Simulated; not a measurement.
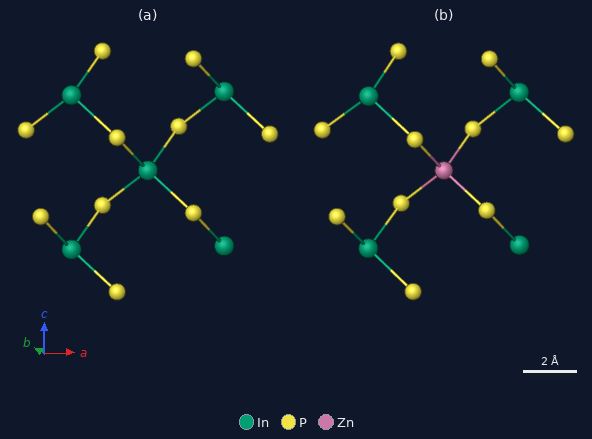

Left: perfect InP. Right: the same region with one point defect, after relaxing the atoms in a supercell of 54 sites. A ball-and-stick model of the atoms within 5.4 Å of one point, in a slice 4.2 Å thick across the line of sight, seen slightly off an axis.

Method: DFT, PBE, plane-wave PAW, default files, scalar-relativistic, frozen cores. (plane-wave cutoff 420 eV; k-point mesh 3 × 3 × 3; occupations fermi dirac; smearing width 0.01 eV; no spin polarisation) A uniform background neutralises the charged cell. The axes drawn are those of the host's conventional cell.

Question: Which defect is it?

Answer: An indium atom is replaced by zinc.

The charge state of the cell is −1.

Question: How does the lattice respond?

Answer: In the host the In atom has 4 P at 2.54 Å; the Zn atom ends with 4 P at 2.39 Å. Of the host's atoms, a phosphorus atom moves furthest from its site, by 0.15 Å. Relaxing the atoms from the host's sites lowers the energy by 0.41 eV.

Limits of the set-up: the cell is charged, on a uniform background, and energies carry no finite-size correction.

The run behind this (54 atoms in its input) needed 9.6 min (wall time) on 4 threads of Arm Neoverse N1, with a peak memory of 6.5 GiB. The command was `dft run input.yaml --threads 4 --pin off --max-ram 8192MiB --backend cpu --events-out ev --progress --plain --runs-dir out`. The machine was shared, so the time is rough. The program was a development build.
